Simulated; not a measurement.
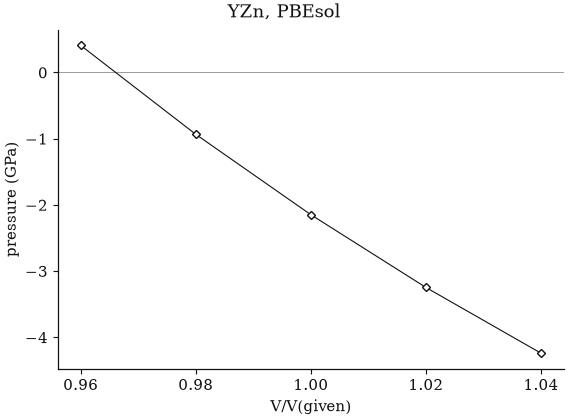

Computed with an electronic-structure code: periodic Kohn-Sham DFT of a crystal at fixed atoms, scaled to the stated factor times the given cell; pressure positive in compression. Level: PBEsol.

method frozen-core PAW; relativity scalar; k mesh 10×10×10; occupations Fermi–Dirac; smearing width 0.05 eV; wave cutoff 420 eV; PAW set soft_2.

Starting cell:
```yaml
crystal:
  lattice:
    - [3.56237, 0.00000, 0.00000]
    - [0.00000, 3.56237, 0.00000]
    - [0.00000, 0.00000, 3.56237]
  atoms:
    - { symbol: Y, position: [0.00000, 0.00000, 0.00000] }
    - { symbol: Zn, position: [0.50000, 0.50000, 0.50000] }
```

Figure. Pressure against V/V(given) for YZn, space group Pm-3m (No. 221).

V(given) is 22.60 Å³/atom.

The pressure falls from 0.408 GPa at V/V(given) 0.96 to −4.241 GPa at 1.04, and changes sign near 0.97. The volume at zero pressure from a fit of the pressures is 21.8 Å³/atom. The bulk modulus from that fit is 66 GPa.

Caveats: PAW files made with PBE.

Run times: 5 timed runs behind this (inputs of 2 atoms) took 6.3 to 21 s of wall time each (median 7.6 s), on one thread of Arm Neoverse N1. The hosts were shared, so the times are rough. The program was a development build.
